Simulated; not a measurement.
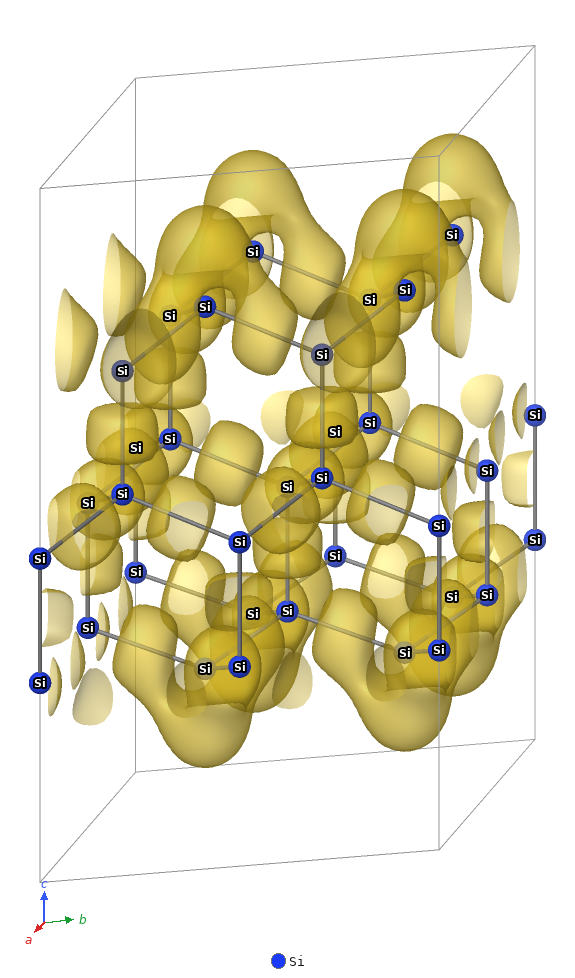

The picture shows: Si (slab). Isosurface of the electron localisation function at 0.75 (yellow), seen slightly off an axis. Core shells and regions of very low density are left out. Sticks mark near contacts.

Not relaxed (largest force 0.7 eV/Å).

Theory: DFT PBE, scalar-relativistic, plane waves, PAW.

In a PAW calculation such maps are meaningful between the atoms, not at the nuclei.

Question: Where are the electrons localised?

Answer: At this value the surface marks out five regions between bonded Si–Si atoms and two regions on Si in which the atom's valence shell and bonds are merged, counted in one cell of 6 atoms. Counts are for one cell; the picture repeats the cell along the surface.

Values along some short contacts:
Si–Si (2.33 Å): the ELF peaks at about 0.95 between the atoms. Si–Si (2.37 Å): the ELF peaks at about 0.95 between the atoms.

The PBE single point behind this (6 atoms in its input) took 8.7 s of wall time on 4 threads of Intel Xeon Platinum 8259CL (Skylake/Cascade Lake), with a peak memory of 0.71 GiB. The host was shared with other jobs. The program was a development build.
